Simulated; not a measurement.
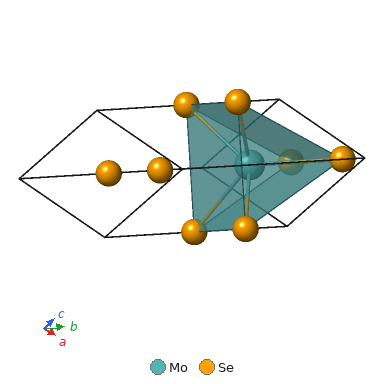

System: substitution (removed Mo, added Se) in MoSe₂. The picture shows the cell.

Starting cell:
```
CELL_PARAMETERS angstrom
1.66050 0.95870 7.49580
-1.66050 0.95870 7.49580
0.00000 -1.91740 7.49580
ATOMIC_POSITIONS crystal
Mo 0.66680 0.66680 0.66680
Se 0.40760 0.40760 0.40760
Se 0.25920 0.25920 0.25920
```

Calculation: charge states of a point defect in a periodic supercell, each relaxed, energies over the elements' standard states with the Fermi level at the host's valence band top, point-charge and potential alignment terms added, no band filling term, levels over that top; plane waves with PAW datasets; energies extrapolated to zero smearing. Level: PBE, allowed.

host atoms in supercell 39; wave cutoff 420 eV; k mesh 2×2×2; occupations Gaussian; smearing width 0.01 eV; k shift (0.5, 0.5, 0.5) (mesh steps); start displacement 0 Å; defect kind substitution; removed element Mo; added element Se; defect place (0.6668, 0.6668, 0.6668) (fraction of the host cell vector); host gap 1.423 eV; static dielectric xx yy zz (15.01, 15.01, 4.16).

What does the calculation give for the formation energy of each charge state against the Fermi level?

The stable charge changes at 0.12 eV (+1/0) and 0.77 eV (0/−1) above the valence band top. Of the charges run, the lowest is +1 at the valence band top, 0 at mid-gap and −1 at the conduction band bottom, 1.42 eV higher. With the Fermi level at mid-gap the formation energy is 5.5 eV against the elements' standard states.

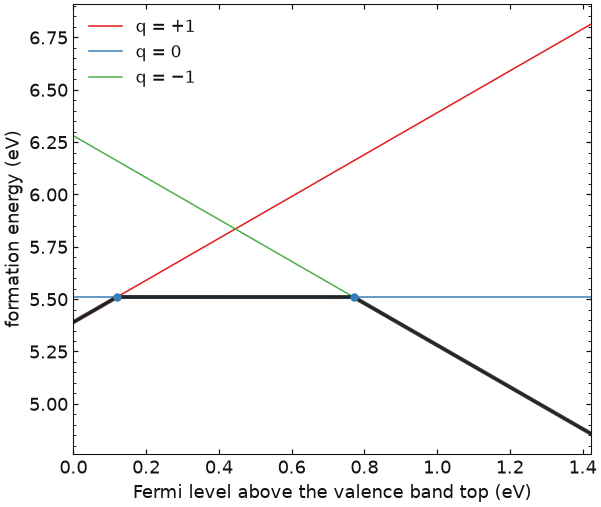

The thick line follows the lowest charge state; the axis spans the host's computed gap.

Limits of the calculation: a crossing between the sampled k points may be missed; charged cell in a neutralising background; coarse k mesh; potential alignment in doubt; small supercell; symmetry that the supercell leaves at the site kept.

Wall time of the runs with 39 atoms in the input: PBE single point, 51 s on 4 threads of Intel Xeon at 2.5 GHz (Skylake/Cascade Lake); PBE relaxation (3 runs), 2.8 to 5.9 min each on 4 threads of AMD EPYC 7B13 (Zen 3). Launch command: `dft run input.yaml --threads 4 --pin off --max-ram 10240MiB --backend cpu --events-out ev --progress --plain --runs-dir out`. The times give a sense of scale, and aren't a controlled comparison. The machines were shared, and the program was a development build.
